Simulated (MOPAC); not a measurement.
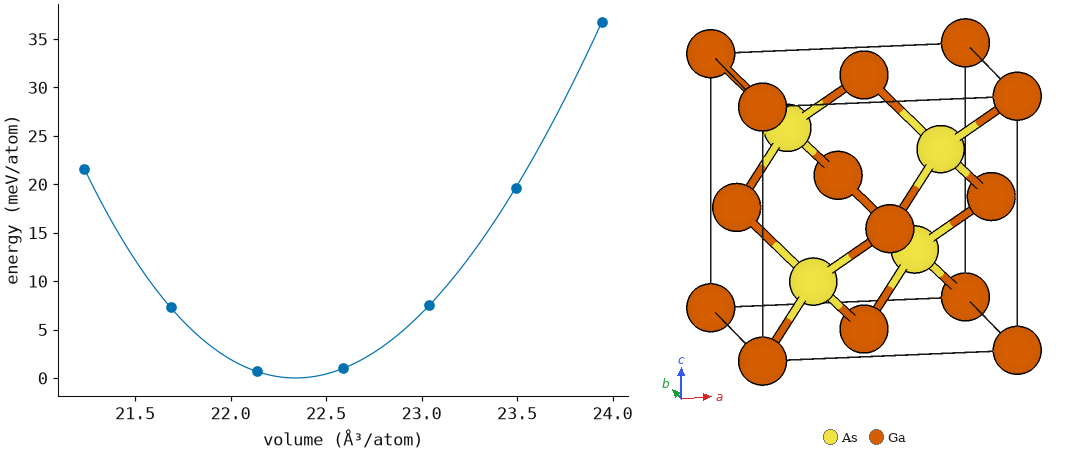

The figure shows the energy against volume for GaAs, space group F-43m (No. 216). The conventional cell is drawn beside the plot.

Structure:
```yaml
crystal:
  lattice:
    - [0.00000, 2.82685, 2.82685]
    - [2.82685, 0.00000, 2.82685]
    - [2.82685, 2.82685, 0.00000]
  atoms:
    - { symbol: As, position: [0.75000, 0.75000, 0.75000] }
    - { symbol: Ga, position: [0.00000, 0.00000, 0.00000] }
```

Method: tight-binding or semiempirical theory, no spin polarisation; energies at scaled volumes of the given cell, shape and fractions fixed, counted from the fit's minimum, third-order Birch-Murnaghan fit (MOPAC 23.2.5). Level: PM7.

k mesh 1×1×1; potentials the method's own minimal valence basis; program settings supercell 3,3,3.

This calculation gives: equilibrium volume 22.34 Å³/atom and bulk modulus 116 GPa.

Now Ga is replaced by In on all its sites, which gives InAs in the same structure. How do these quantities change?

The equilibrium volume rises from 22.34 to 27.81 Å³/atom (+24 %) and the bulk modulus falls from 116 to 86 GPa (−26 %).

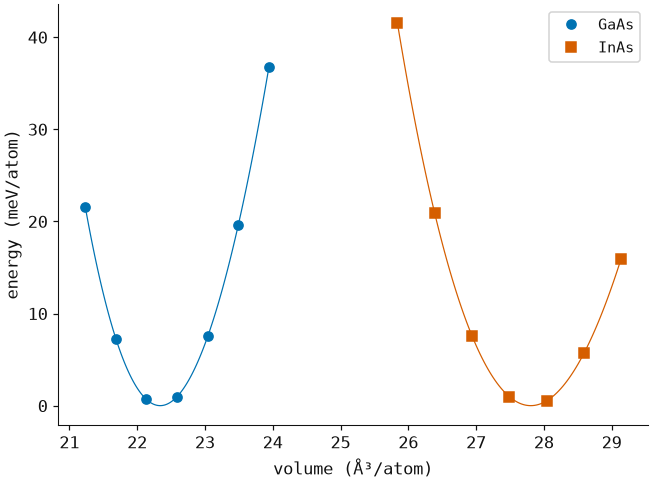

The two results together.

For both, limits of the calculation: gamma point supercell.

V0 and the bulk modulus come from third-order Birch–Murnaghan fits.

Run times: 15 timed runs behind this took 5.9 to 54 s of wall time each (median 7.4 s), on one thread of Arm Neoverse V2 or Intel Xeon Platinum 8488C (Sapphire Rapids). Launch command of the longest: `mopac GaAs.mop`. The hosts were shared with other jobs.
